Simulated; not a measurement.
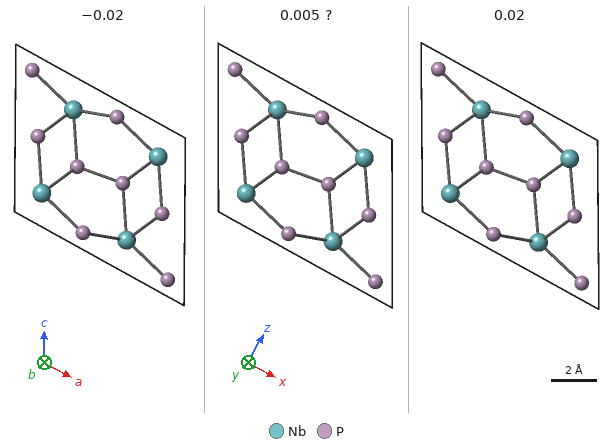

Energy scan for solid NbP2 (C2/m), in which the cell is strained along x alone, with the atoms kept at their fractional coordinates. x, y and z are the Cartesian axes of the input. A ball-and-stick model of the conventional cell (2 times the calculation's cell), repeated 1 × 1 × 1 with one cell outlined, seen along the b axis. Lengths and directions refer to the drawn axes.

Computed with an electronic-structure code, DFT PBE, scalar-relativistic, plane waves, PAW. (plane-wave cutoff 420 eV; k-point mesh 16 × 16 × 8; occupations gaussian; smearing width 0.15 eV; no spin polarisation). Energies (free energies at the smearing named) are counted from the relaxed crystal.

```json
{"strain": "−0.020", "energy change (meV/atom)": "8.1"}
{"strain": "−0.015", "energy change (meV/atom)": "4.5"}
{"strain": "−0.010", "energy change (meV/atom)": "2.0"}
{"strain": "0.000", "energy change (meV/atom)": "0.0"}
{"strain": "0.005", "energy change (meV/atom)": "?"}
{"strain": "0.015", "energy change (meV/atom)": "4.1"}
{"strain": "0.020", "energy change (meV/atom)": "7.2"}
```

### Fill in the missing row.

A straight line between the two neighbours gives 1.4 meV/atom. A cubic through the four nearest rows (−0.010, 0.000, 0.015, 0.020) gives, with Lagrange weights, (−0.1000)(2.0) + (0.7500)(0.0) + (0.6000)(4.1) + (−0.2500)(7.2) = 0.5 meV/atom. The calculation gives 0.5 meV/atom, so the cubic is right to the digits shown and the straight line 0.9 meV/atom too high, as the curve bends upwards here.

The whole profile:

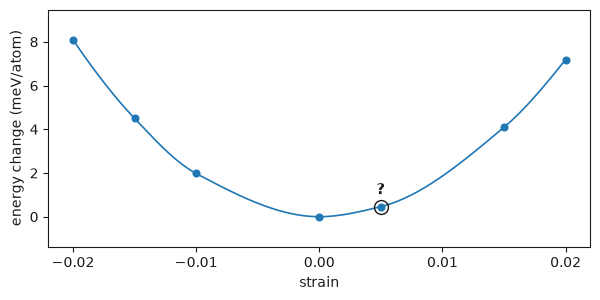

Timing: 7 of the runs behind this (PBE single point; inputs of 6 atoms) took 32 to 46 s of wall time each (median 33 s), on one thread of Intel Xeon 6975P-C (Granite Rapids). Launch command: `dft run input.yaml --threads 1 --pin off --max-ram 2560MiB --backend cpu --events-out ev --progress --plain --runs-dir out`. The hosts were shared, and the program was a development build.
